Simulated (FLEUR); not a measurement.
## Sr3SnO: 5 runs along one coordinate

System: Sr3SnO (Pm-3m, 5 atoms in the cell).
Method: Kohn-Sham DFT of a periodic cell, RPBE, all-electron, no spin polarisation (FLEUR MaX-R8.1 (later development tree)).

The 5 runs differ only in the geometry, by an even scaling of the cell at fixed fractional positions. The structure derives from an entry of the Crystallography Open Database.

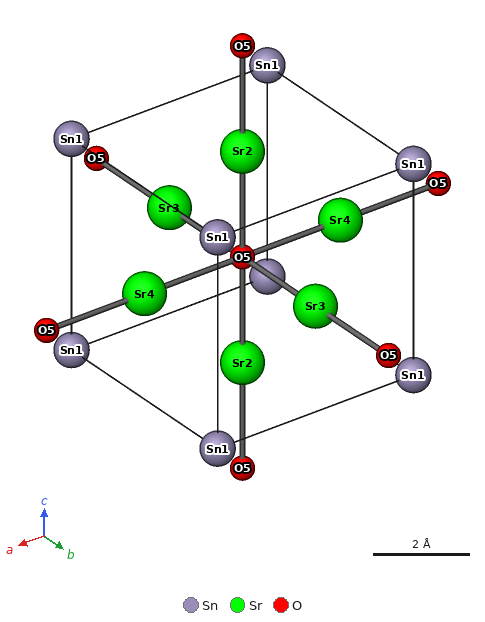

Figure 1. The structure of run 3 (ball-and-stick view of the cell of the calculation, seen at an oblique angle; bonded neighbours outside the cell are drawn too; atoms are numbered from 1 in the order of the input).

## Input of run 3
```
<?xml version="1.0" encoding="UTF-8" standalone="no"?>
<fleurInput fleurInputVersion="0.39">
   <comment>
      Sr3SnO                                                                                              
   </comment>
   <calculationSetup>
      <cutoffs Kmax="4.1" Gmax="12.7" GmaxXC="12.7" numbands="0"/>
      <scfLoop itmax="60" minDistance="0.00001" maxIterBroyd="15" imix="Anderson" alpha="0.05" precondParam="0.0" spinf="2.0" sdNocoIR="T"/>
      <coreElectrons ctail="T" frcor="F" kcrel="0" coretail_lmax="0"/>
      <xcFunctional name="Rpbe" relativisticCorrections="F"/>
      <magnetism jspins="1"/>
      <soc l_soc="F" theta="0.0" phi="0.0" spav="F"/>
      <expertModes spex="0" secvar="F"/>
      <geometryOptimization l_f="F" forcealpha="1.0" forcemix="BFGS" epsdisp="0.00001" epsforce="0.00001"/>
      <ldaU l_linMix="F" mixParam="0.05" spinf="1.0"/>
   </calculationSetup>
   <cell>
      <bzIntegration valenceElectrons="58.0" mode="hist" fermiSmearingEnergy="0.00183747">
         <kPointListSelection listName="default-1"/>
         <!-- k-points included here -->
         <xi:include xmlns:xi="http://www.w3.org/2001/XInclude" href="kpts.xml"> </xi:include>
      </bzIntegration>
      <!-- symmetry operations included here -->
      <xi:include xmlns:xi="http://www.w3.org/2001/XInclude" href="sym.xml"> </xi:include>
      <bulkLattice scale="1.0000000000">
         <bravaisMatrix>
            <row-1>    9.6753977579520001     0.0000000000000000     0.0000000000000000</row-1>
            <row-2>    0.0000000000000000     9.6753977579520001     0.0000000000000000</row-2>
            <row-3>    0.0000000000000000     0.0000000000000000     9.6753977579520001</row-3>
         </bravaisMatrix>
      </bulkLattice>
   </cell>
   <atomSpecies>
      <species name="Tin (Sn)" element="Sn" atomicNumber="50">
         <mtSphere radius="2.66" gridPoints="879" logIncrement="0.015"/>
         <atomicCutoffs lmax="11" lnonsphr="8"/>
         <electronConfig flipSpins="F">
            <coreConfig>(1s1/2) (2s1/2) (2p1/2) (2p3/2) (3s1/2) (3p1/2) (3p3/2) (3d3/2) (3d5/2)</coreConfig>
            <valenceConfig>(4s1/2) (4p1/2) (4p3/2) (5s1/2) (4d3/2) (4d5/2) (5p1/2) (5p3/2)</valenceConfig>
            <stateOccupation state="(5p1/2)" spinUp="0.333333" spinDown="0.333333"/>
            <stateOccupation state="(5p3/2)" spinUp="0.666667" spinDown="0.666667"/>
         </electronConfig>
         <energyParameters s="5" p="5" d="4" f="4"/>
         <lo type="SCLO" l="0" n="4" eDeriv="0"/>
         <lo type="SCLO" l="1" n="4" eDeriv="0"/>
         <lo type="SCLO" l="1" n="4" eDeriv="1"/>
         <lo type="SCLO" l="2" n="4" eDeriv="2"/>
         <lo type="SCLO" l="3" n="4" eDeriv="2"/>
      </species>
      <species name="Strontium (Sr)" element="Sr" atomicNumber="38">
         <mtSphere radius="2.4" gridPoints="817" logIncrement="0.015"/>
         <atomicCutoffs lmax="10" lnonsphr="8"/>
         <electronConfig flipSpins="F">
            <coreConfig>(1s1/2) (2s1/2) (2p1/2) (2p3/2) (3s1/2) (3p1/2) (3p3/2) (3d3/2) (3d5/2)</coreConfig>
            <valenceConfig>(4s1/2) (4p1/2) (4p3/2) (5s1/2)</valenceConfig>
         </electronConfig>
         <energyParameters s="5" p="4" d="4" f="4"/>
         <lo type="SCLO" l="0" n="4" eDeriv="0"/>
         <lo type="HELO" l="1" n="5" eDeriv="0"/>
         <lo type="HELO" l="1" n="5" eDeriv="1"/>
         <lo type="SCLO" l="2" n="4" eDeriv="2"/>
         <lo type="SCLO" l="3" n="4" eDeriv="2"/>
      </species>
      <species name="Oxygen (O)" element="O" atomicNumber="8">
         <mtSphere radius="1.95" gridPoints="665" logIncrement="0.016"/>
         <atomicCutoffs lmax="8" lnonsphr="6"/>
         <electronConfig flipSpins="F">
            <coreConfig>(1s1/2)</coreConfig>
            <valenceConfig>(2s1/2) (2p1/2) (2p3/2)</valenceConfig>
            <stateOccupation state="(2p1/2)" spinUp="0.666667" spinDown="0.666667"/>
            <stateOccupation state="(2p3/2)" spinUp="1.333333" spinDown="1.333333"/>
         </electronConfig>
         <energyParameters s="2" p="2" d="3" f="4"/>
         <lo type="SCLO" l="0" n="2" eDeriv="2"/>
         <lo type="SCLO" l="1" n="2" eDeriv="2"/>
         <lo type="SCLO" l="2" n="3" eDeriv="2"/>
      </species>
   </atomSpecies>
   <atomGroups>
      <atomGroup species="Tin (Sn)">
         <relPos label="                   1">.0000000000 .0000000000 .0000000000</relPos>
         <force calculate="T" relaxXYZ="TTT"/>
      </atomGroup>
      <atomGroup species="Strontium (Sr)">
         <relPos label="                   2">1.000/2.000 1.000/2.000 .0000000000</relPos>
         <relPos label="                   3">1.000/2.000 .0000000000 1.000/2.000</relPos>
         <relPos label="                   4">.0000000000 1.000/2.000 1.000/2.000</relPos>
         <force calculate="T" relaxXYZ="TTT"/>
      </atomGroup>
      <atomGroup species="Oxygen (O)">
         <relPos label="                   5">1.000/2.000 1.000/2.000 1.000/2.000</relPos>
         <force calculate="T" relaxXYZ="TTT"/>
      </atomGroup>
   </atomGroups>
   <output dos="F" band="F" slice="F">
      <checks vchk="F" cdinf="F"/>
      <bandDOS minEnergy="-.5*Htr" maxEnergy="0.5*Htr" sigma="0.015" storeEVData="T"/>
      <vacuumDOS vacdos="F" integ="F" star="F" nstars="0" locx1="0.0" locy1="0.0" locx2="0.0" locy2="0.0" nstm="0" tworkf="0.0"/>
      <unfoldingBand unfoldBand="F" supercellX="1" supercellY="1" supercellZ="1"/>
      <plotting iplot="0" polar="F">
         <plot TwoD="T" vec1="  1.0  0.0  0.0" vec2="  0.0  1.0  0.0" vec3="  0.0  0.0  1.0" zero="  0.0  0.0  0.0" file="plot"/>
      </plotting>
      <chargeDensitySlicing numkpt="0" minEigenval="0.0" maxEigenval="0.0" nnne="0" pallst="F"/>
      <specialOutput eonly="F"/>
      <moessbauerParams electricFieldGradient="T" isomerShift="T" coreHyperfine="T" valenceHyperfine="T"/>
      <magneticCircularDichroism mcd="F" energyLo="-10.0" energyUp="0.0"/>
   </output>
  <!-- We include the file relax.xml here to enable relaxations (see documentation) -->
  <xi:include xmlns:xi="http://www.w3.org/2001/XInclude" href="relax.xml"> <xi:fallback/> </xi:include>
</fleurInput>
```

Command:
```bash
inpgen -f crystal.txt -profile fastHighL; fleur_MPI
```

Run 2 has the same physical settings and fractional positions; its lattice vectors (Å) are:
```
   5.050802    0.000000    0.000000
   0.000000    5.050802    0.000000
   0.000000    0.000000    5.050802
```

## Results, with one run withheld

| run | volume per atom (Å³) | free energy per atom, from the lowest run given (meV) |
| --- | --- | --- |
| 1 | 25.233 | 68.87 |
| 2 | 25.770 | ? |
| 3 | 26.844 | 18.32 |
| 4 | 27.917 | 3.10 |
| 5 | 28.454 | 0.00 |

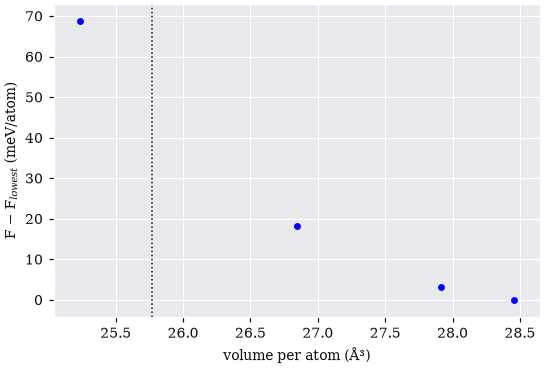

Figure 2. Free energy per atom of the runs given; the dotted line marks run 2.

What should run 2 give?

A quadratic polynomial in V^(−2/3) (the Birch–Murnaghan form), fitted to the 4 runs given, misses them by at most 0.02 meV per atom. With x = V^(−2/3) − 0.11093 Å⁻², it reads F = 14.093 + 6491.8 x + 7.2032e+05 x² (meV per atom). At run 2 it gives 47.85 meV per atom, and the run itself gives 47.83. The fit has no minimum inside this range.

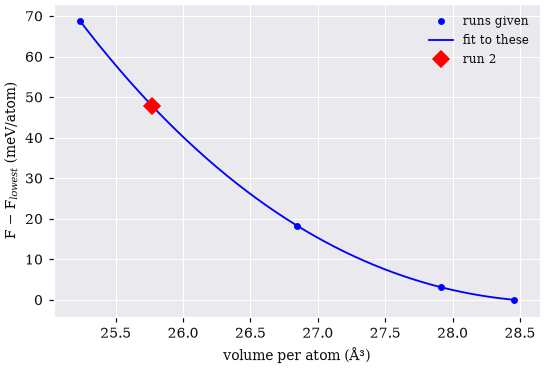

Figure 3. The fit and the withheld run.

## Output (run 2)
```
Welcome to FLEUR        (www.flapw.de)
      MaX-Release 8.1          (www.max-centre.eu)

 ========== k-point set info ==========
 Selected k-point list: default-1
 k-point list type: mesh
 5 x 5 x 5
 Number of k points: 10

 ------------Calculation Setup---------------------------
 Number of MPI-tasks      :            1
 Number of PE/node        :            1
 Number of OMP-threads    :            1
 Most efficient MPI parallelization for:
           1           2           5          10
 Additional eigenvalue parallelization possible
 Number of basis functions:         1196
 Approximate size of matrices (H+S) per k-point:         0.021 GB
 --------------------------------------------------------

 Iteration:     1   Distance:      11.72553804 me/bohr^3

 Iteration:     2   Distance:       9.81331658 me/bohr^3

 Iteration:     3   Distance:       3.66896462 me/bohr^3

 Iteration:     4   Distance:       5.66434156 me/bohr^3

 Iteration:     5   Distance:       0.63610458 me/bohr^3

 Iteration:     6   Distance:       0.60882603 me/bohr^3

 Iteration:     7   Distance:       0.24914967 me/bohr^3

 Iteration:     8   Distance:       0.11616562 me/bohr^3

 Iteration:     9   Distance:       0.15301407 me/bohr^3

 Iteration:    10   Distance:       0.03934344 me/bohr^3

 Iteration:    11   Distance:       0.04383191 me/bohr^3

 Iteration:    12   Distance:       0.00556192 me/bohr^3

 Iteration:    13   Distance:       0.00730028 me/bohr^3

 Iteration:    14   Distance:       0.00129041 me/bohr^3

 Iteration:    15   Distance:       0.00032436 me/bohr^3

 Iteration:    16   Distance:       0.00027268 me/bohr^3

 Iteration:    17   Distance:       0.00011846 me/bohr^3

 Iteration:    18   Distance:       0.00004032 me/bohr^3

 Iteration:    19   Distance:       0.00002008 me/bohr^3

 Iteration:    20   Distance:       0.00000877 me/bohr^3

 ********************************************************************
 Run finished successfully
 Stop message:
   all done
 ********************************************************************
```

Run times: 5 timed runs behind this (RPBE equation of state; inputs of 5 atoms) took 2.5 to 3.3 min of wall time each (median 2.8 min), on one thread of Arm Neoverse V1. The hosts were shared, so the times are rough.
